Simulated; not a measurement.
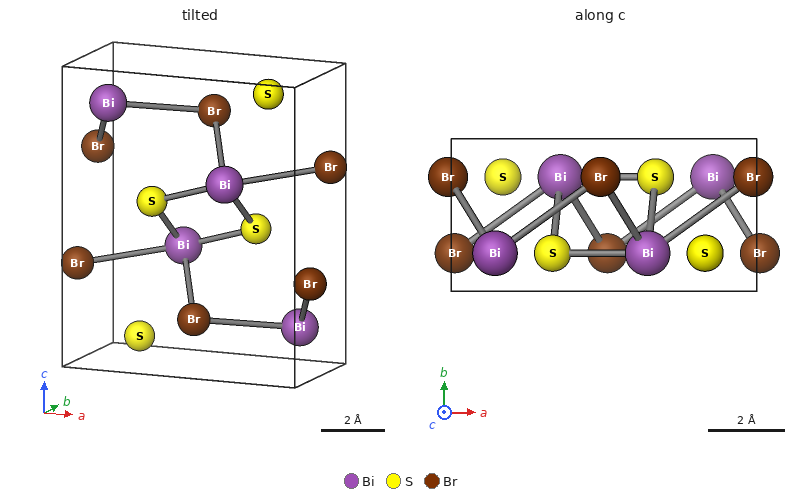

A ball-and-stick rendering, viewed slightly off an axis and along the c axis. The frame is the conventional unit cell; atoms at its boundary are shown with their periodic copies. Cell: a = 8.09 Å, b = 4.05 Å, c = 9.79 Å, α = 90.00°, β = 90.00°, γ = 90.00°.

Starting structure: a structure as deposited in the Crystallography Open Database, scaled to 102.7 % of the listed volume. The atoms were relaxed in a fixed cell with the program, DFT, PAW plane waves, PBE.

Describe the arrangement of the atoms.

The formula is BiSBr. Its lattice is primitive orthorhombic, its space group Pnma (No. 62). With Z = 4, the cell contains 4 Bi, 4 S, 4 Br. Counting contacts within bonding distance, the coordination numbers are Bi 7, S 3 and Br 4.

The numbers come from DFT, PAW plane waves, PBE, using a plane-wave cutoff of 420 eV, k-points about 0.32 Å⁻¹ apart, cold smearing of 0.084 eV, no spin polarisation.

Is it conducting or gapped at this level?

A semiconductor at this level, with a gap of 2.01 eV on the k-mesh.

Predict the Bader charges.

Bi +1.33 e; S -0.78 e; Br -0.55 e.

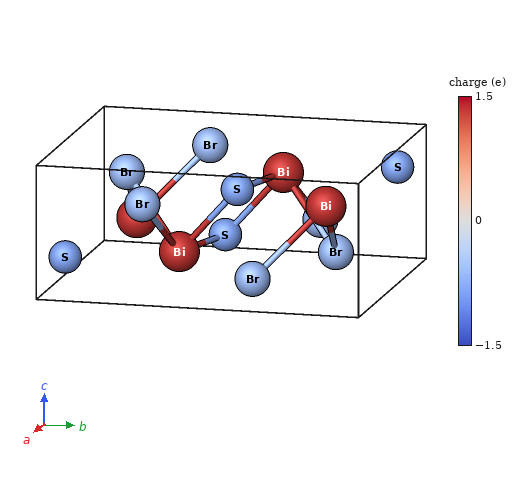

The atoms coloured by those charges. The run's cell of 12 atoms is drawn, so axes and origin can differ from the first picture.

Are forces and stress small enough to call this relaxed?

No. All forces vanish to within 0.01 eV/Å. The pressure is 2.4 GPa, so the cell would expand.

Cost: the run behind this (12 atoms in its input) needed 5.7 min of wall time on 2 threads of Arm Neoverse N1, with a peak memory of 0.94 GiB. The command was `dft run input.yaml --threads 2 --pin off --max-ram 2560MiB --backend cpu --events-out ev --progress --plain --runs-dir out`. The host was shared, and the program was a development build.
